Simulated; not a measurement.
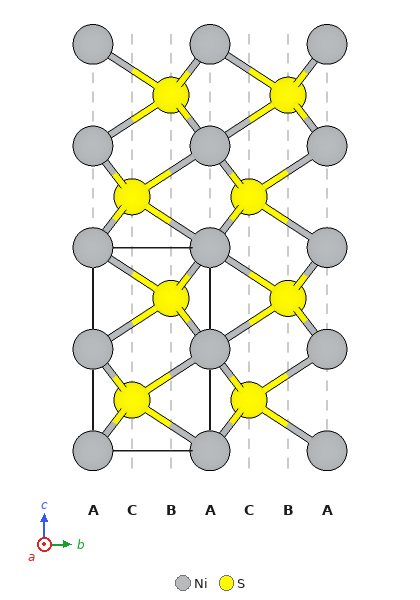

The picture looks along a close-packed row of the hexagonal mesh; c points upwards. The dashed lines mark the three columns A (0, 0), B (1/3, 2/3) and C (2/3, 1/3). The sequence starts with the first layer at or above the cell's origin.

The compound is NiS, taken as a calculation's input that goes back to an entry of the Crystallography Open Database (an earlier step may have relaxed or displaced it).

Read off the stacking sequence over one period.

Ni(A) – S(C) – Ni(A) – S(B) (four layers in 5.19 Å).

How are the S layers alone stacked?

S layers alone: CB, the hexagonal close-packed type.

Which positions between or in the S layers do the other atoms fill?

Ni: two octahedral sites (per hexagonal cell).

Time and hardware: the PBE single point behind this (8 atoms in its input) took 35 s (wall time) on 2 threads of Arm Neoverse V2, with a peak memory of 0.88 GiB. The host was shared, so the time is rough. The program was a development build.
